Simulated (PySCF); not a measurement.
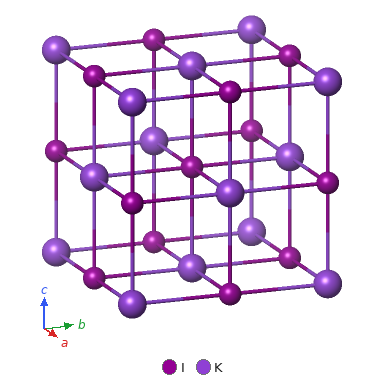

System: KI, space group Fm-3m (No. 225). The picture shows the conventional cell.

Starting cell:
```yaml
crystal:
  lattice:
    - [0.00000, 3.53277, 3.53277]
    - [3.53277, 0.00000, 3.53277]
    - [3.53277, 3.53277, 0.00000]
  atoms:
    - { symbol: I, position: [0.50000, 0.50000, 0.50000] }
    - { symbol: K, position: [0.00000, 0.00000, 0.00000] }
```

Method: periodic DFT in Gaussian orbitals, no spin polarisation; energies at scaled volumes of the given cell, shape and fractions fixed, counted from the fit's minimum, third-order Birch-Murnaghan fit (PySCF 2.14.0). Level: PBEsol.

k mesh 3×3×3; occupations Fermi–Dirac; smearing width 0.05 eV; potentials DZVP MOLOPT SR/GTH PBE; density cutoff 86 Ha; program settings basis I DZVP-MOLOPT-SR-GTH-q7, basis K DZVP-MOLOPT-SR-GTH-q9.

Predict the energy against volume. The volume takes the values 41.45, 42.33, 43.21, 44.09, 44.97, 45.85, 46.74 Å³/atom.

A third-order Birch–Murnaghan fit gives V0 = 43.88 Å³/atom, B0 = 12.1 GPa and B′ = 5.2. The energy is 5.76 meV/atom at volume 41.45 Å³/atom and 6.17 meV/atom at 46.74 Å³/atom; the lowest computed point is at volume 44.09 Å³/atom (0.03 meV/atom), and no other minimum shows.

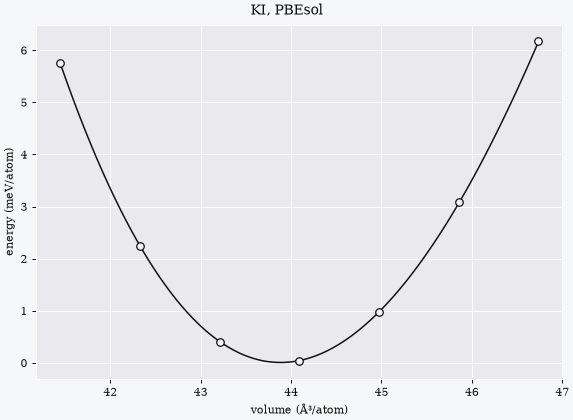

Note: coarse k mesh.

A run of the PySCF calculation behind this (2 atoms in its input) took 17 min on 4 threads of Arm Neoverse V2. The host was shared with other jobs, which can slow a run.
